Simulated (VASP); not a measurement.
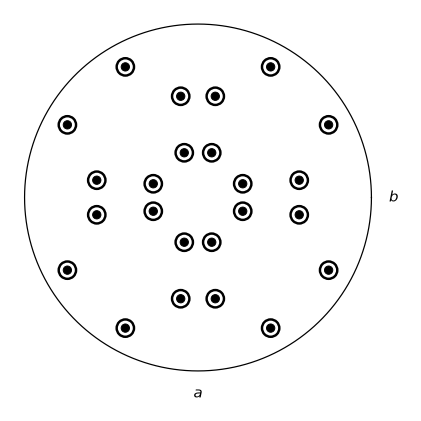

Stereographic projection: filled dots lie in the upper hemisphere, open rings in the lower. The c axis points at the viewer. The poles are all faces of one general form. Computed from the symmetry operations of a computed or model structure of composition LiAg.

Q: Identify the point group and its elements.

A: m-3m (Oh), order 48, cubic system: three fourfold axes, four threefold axes, six twofold axes, nine mirror planes, an inversion centre.

Q: Which physical properties does it allow?

A: It is centrosymmetric, so neither piezoelectric nor pyroelectric; it is not chiral.

The PBE single point behind this (2 atoms in its input) took 14 s (wall time) on one MPI rank of AMD EPYC 7R13 (Zen 3). Command: `mpirun -np 1 vasp_std > vasp.out`. The host was shared with other jobs.
